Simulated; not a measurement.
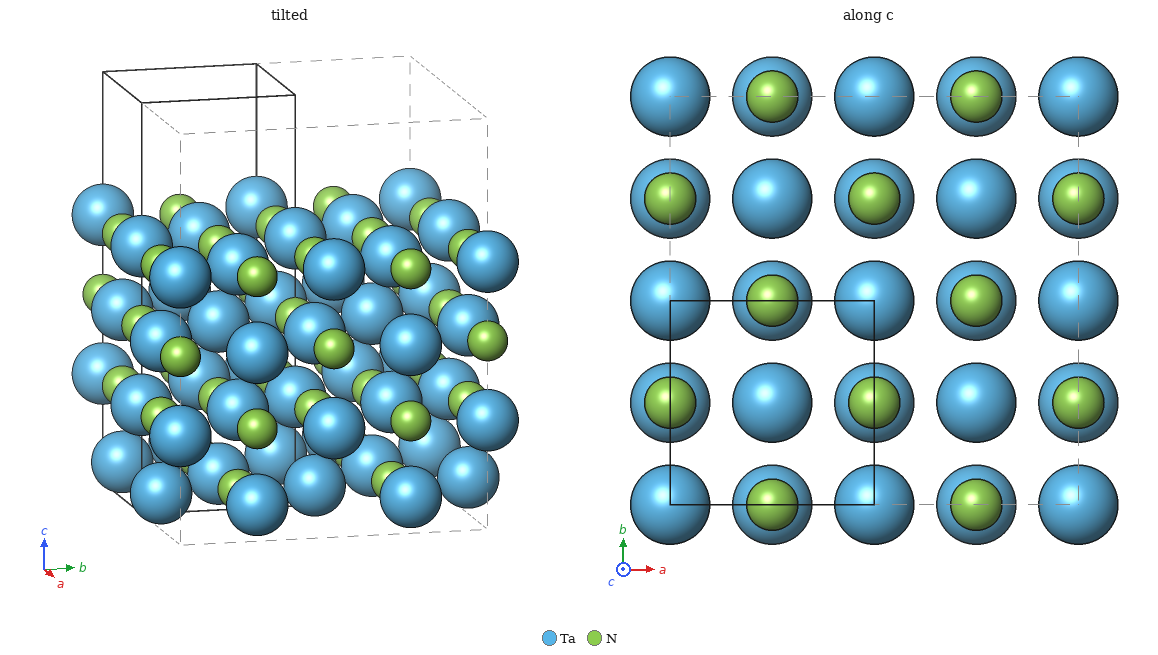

This spheres-only model is shown slightly off an axis and along the c axis. A 2×2×1 array of cells is drawn; the conventional unit cell has the solid edges.

Describe the arrangement of the atoms.

- The material is Ta4N3.
- It takes space group P4mm (No. 99) on a primitive tetragonal lattice.
- It has 14 atoms to the cell (8 Ta, 6 N).

Provenance: a structure listed in the Materials Project. The crystal was then opened or pressed together across a cut. It was run through an electronic-structure code as a DFT input.

At this level of theory the run's own cell isn't at rest (stretched, at -9 GPa and forces up to 2.6 eV/Å), so its distances can differ from those at equilibrium, the more so the softer the solid.

Run time: the PBEsol single point behind this (14 atoms in its input) took 10 s of wall time on 2 threads of AMD EPYC 9R45 (Zen 5), with a peak memory of 0.9 GiB. The host was shared, and the program was a development build.
